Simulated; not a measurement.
A series of calculations on BP

**1. Vibrations**

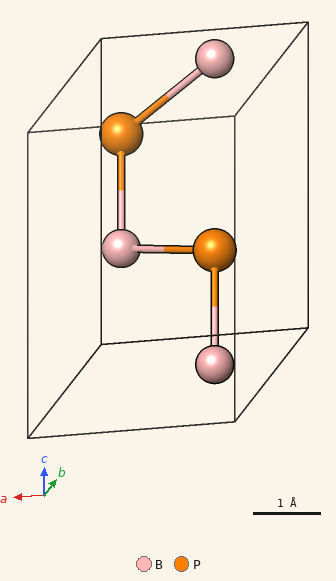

Normal modes of solid BP relaxed at 11 GPa, at the zone centre. A ball-and-stick model of the cell of the calculation, seen from a free direction.

The calculation used DFT PBE, scalar-relativistic, plane waves, PAW. Settings: plane-wave cutoff 420 eV; k-point mesh 12 × 12 × 6; occupations fixed; target pressure 11 GPa; no spin polarisation.

Frequencies are those without the non-analytic (LO–TO) term.

**Which optical modes does it have, at what frequencies, and is it stable there?**

The calculation's cell holds 4 atoms, so there are 9 optical modes, in 6 levels. The optical modes span 2E₂ + 2B₁ + A₁ + E₁. No level is unstable.

```
level  symmetry  frequency (cm⁻¹)                    activity
    1        E₂               211                Raman-active
    2        B₁               538                      silent
    3        B₁               804                      silent
    4        E₂               810                Raman-active
    5        A₁               837  infrared- and Raman-active
    6        E₁               846  infrared- and Raman-active
```

The modes drawn as arrows (one member of each degenerate set):

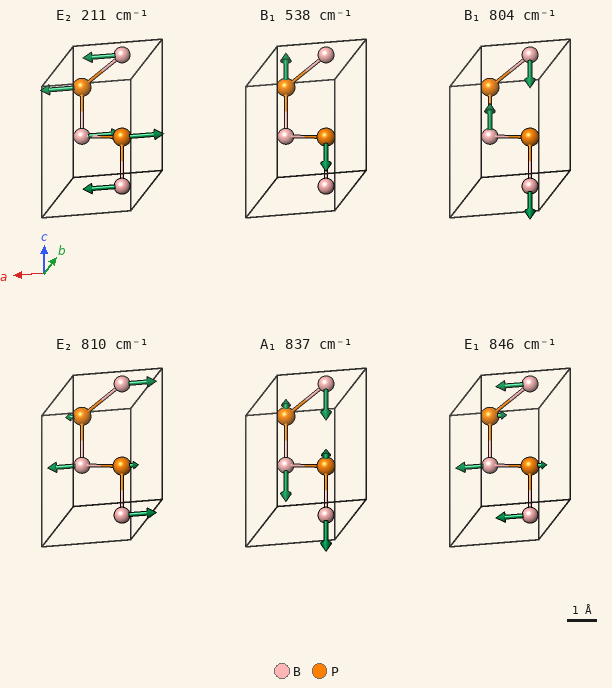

**2. One mode**

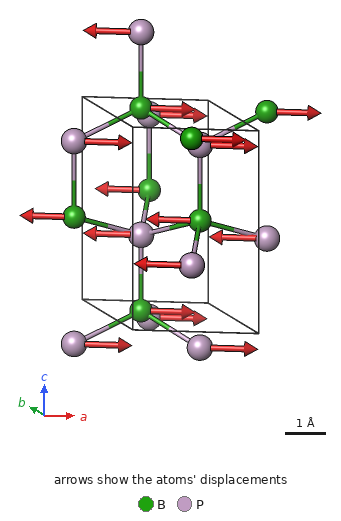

One vibrational mode of solid BP relaxed at 5 GPa at the zone centre. Displacements are drawn as red arrows; their common scale and sign are arbitrary. A ball-and-stick model of the cell of the calculation, seen slightly off an axis.

Computed with an electronic-structure code, DFT PBE, scalar-relativistic, plane waves, PAW. Set-up: plane-wave cutoff 420 eV; k-point mesh 12 × 12 × 6; occupations fixed; target pressure 5 GPa; no spin polarisation.

Frequencies are those without the non-analytic (LO–TO) term.

> Describe the mode and give its frequency.

This is the E₂ mode (doubly degenerate; one member of the set is drawn) at 213 cm⁻¹, the lowest optical level, Raman-active by symmetry. All motion is along a; atoms of one kind move against one another, with no net shift of any sublattice; it mainly bends the B–P bonds; the kinetic energy is shared as P 76 %, B 24 %.

**3. Softest mode**

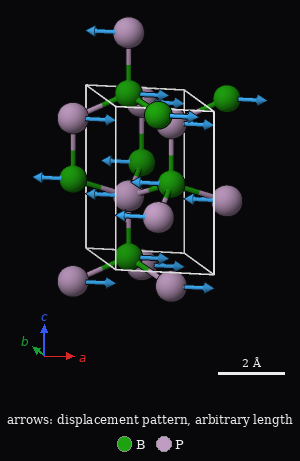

The lowest optical mode of solid BP relaxed at 22 GPa, space group P6₃mc (No. 186), at the zone centre. Displacements are drawn as blue arrows; their common scale and sign are arbitrary. Style: ball-and-stick. Shown: the cell of the calculation, slightly off an axis.

Computed with an electronic-structure code, DFT PBE, scalar-relativistic, plane waves, PAW.

Input
```yaml
crystal:
  lattice:
    - [3.0829047625, 0.0, 0.0]
    - [-1.5414523813, 2.6698738418, 0.0]
    - [0.0, 0.0, 5.1198736664]
  atoms:
    - { symbol: B, position: [0.6666666667, 0.3333333333, 0.5007597521] }
    - { symbol: B, position: [0.3333333333, 0.6666666667, 0.0007597521] }
    - { symbol: P, position: [0.6666666667, 0.3333333333, 0.8742402479] }
    - { symbol: P, position: [0.3333333333, 0.6666666667, 0.3742402479] }
basis:
  ecutwfc: 420
kpoints:
  mp_grid: { grid: [12, 12, 8] }
hamiltonian:
  xc: pbe
scf:
  occupations: { method: fixed }
output:
  eigenvalues: true
phonons:
  method: dfpt
  dielectric: true
  rigid_motions: translations
  eigenvectors: true
```

Command:
```bash
dft run input.yaml --threads 1 --pin off --max-ram 3072MiB --backend cpu --events-out ev --progress --plain --runs-dir out
```

Frequencies are those without the non-analytic (LO–TO) term.

Q: Is this crystal at a minimum with respect to the drawn distortion?

A: Yes: this softest mode has a real frequency, and so have all others here. That speaks for this wave vector alone: the rest of the zone wasn't checked in this run. This is the E₂ mode (doubly degenerate; one member of the set is drawn) at 205 cm⁻¹, the lowest optical level, Raman-active by symmetry. All motion is along a; atoms of one kind move against one another, with no net shift of any sublattice; the B–P bond lengths don't change to first order, so for these it is a bending, tilting or sliding motion; the kinetic energy is shared as P 75 %, B 25 %.

Time and hardware: 3 timed runs behind this (PBE phonon) took 55 to 71 s of wall time each, on one thread of AMD EPYC 9R45 (Zen 5). The hosts were shared, so the times are rough. The program was a development build.
